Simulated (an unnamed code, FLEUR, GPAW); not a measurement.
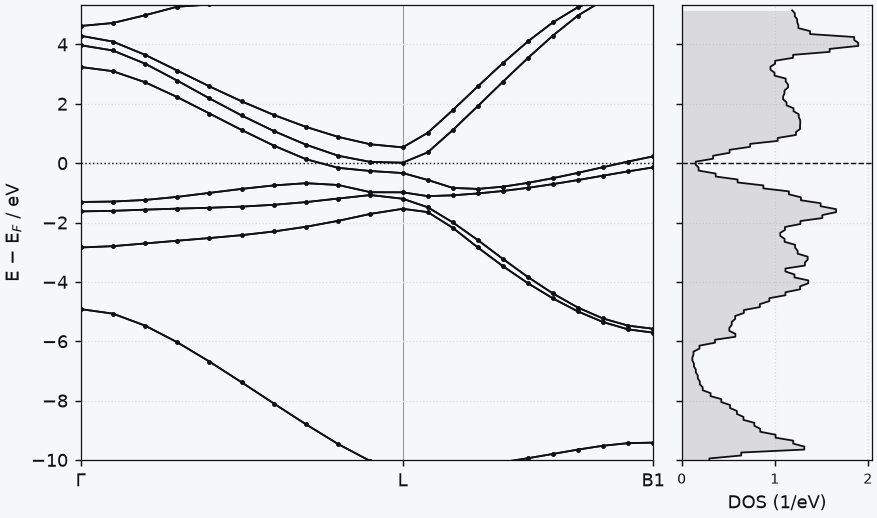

Band structure and density of states. Energies are counted from the Fermi level.

### Which system does the plot belong to?
A. SbAs, space group R-3m (No. 166), 2 atoms in the primitive cell, volume scaled by a factor 0.92 (a = 3.915 Å, c = 10.540 Å (hexagonal axes)); LDA+SOC
B. fluorite-type PbF₂, space group Fm-3m, 3 atoms in the primitive cell (cubic a = 5.927 Å); LDA
C. wurtzite CuI, space group P6_3mc (No. 186), 4 atoms in the cell (a = 4.310 Å, c = 7.090 Å (hexagonal axes)); LDA

A. A metal: bands cross the Fermi level along this path. The first band beyond the electron count dips to 0.87 eV below the Fermi level between L and B1, under the top of the band before it at B1: an overlap of 0.72 eV. The holes that balance these electrons lie off this path. The density of states is about 0.17 per eV and cell at the Fermi level (mean within 0.1 eV) and changes fast nearby: within 0.3 eV it runs from 0.15 to 0.43 per eV and cell.

Level of theory: LDA, all-electron LAPW, relativistic spinors, non-collinear spin, ferromagnetic start that ends with little or no moment, spin-orbit coupling, 6×6×6 k mesh in the self-consistent step, Gaussian smearing of 0.05 eV; code unnamed.

The density of states comes from the program's own step for it, whose mesh and broadening can differ from those of the self-consistent step. A semilocal functional can make such a compound a metal by letting its bands overlap. The k mesh is thin for a metal, so its Fermi level is uncertain. Most measured crystals of this composition in the Crystallography Open Database have another space group (No. 160). The k mesh is thin for a density of states, so fine features aren't converged. Bands are joined in order of energy, so crossings between the computed points show as kinks or gaps. In reduced coordinates of the cell that was run, L is (0.5, 0, 0) and B1 is (0.5, 0.236, −0.236).

Wall-clock: unnamed code (2 atoms), 3.9 min on one thread of Intel Xeon 6975P-C (Granite Rapids). Time covers all that its run computed. The hosts were shared, and the unnamed code was a development build.
